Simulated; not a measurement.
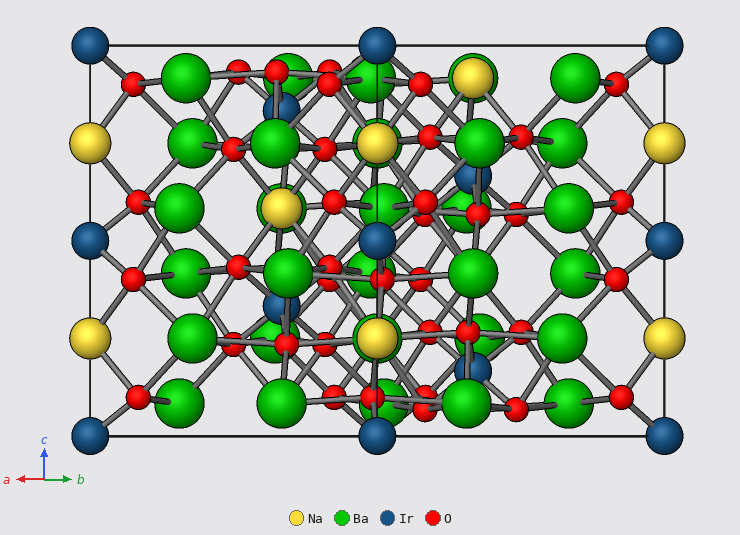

The crystal in a ball-and-stick representation, seen along [110]. The conventional unit cell is drawn as a box.

Edges and angles: a = 10.254 Å, b = 10.254 Å, c = 12.072 Å, α = 90.00°, β = 90.00°, γ = 120.00°.

The composition is Ba₃NaIrO₆.

Q: Lattice type?

A: Rhombohedral (trigonal R) lattice; the crystal system is trigonal.

Q: Describe the environment of the Na atoms.

A: Each Na has six O in a distorted trigonal prismatic arrangement at about 2.4 Å.

Q: To which atoms is each Ir bonded?

A: Six O in an octahedral arrangement at about 2.0 Å.

Q: How far does the bonding extend?

A: With all bonds counted the structure is a three-dimensional framework. Leaving out the bonds to Ba and Na, what remains is separate IrO6 groups.

Origin of the cell: a structure listed in the Materials Project. Earlier steps of the study may have refined or changed the cell and positions. It went into a calculation with the program.

Cost: the run behind this (22 atoms in its input) needed 76 s of wall time on one thread of Intel Xeon Platinum 8259CL (Skylake/Cascade Lake). The host was shared, so the time is rough. The program was a development build.
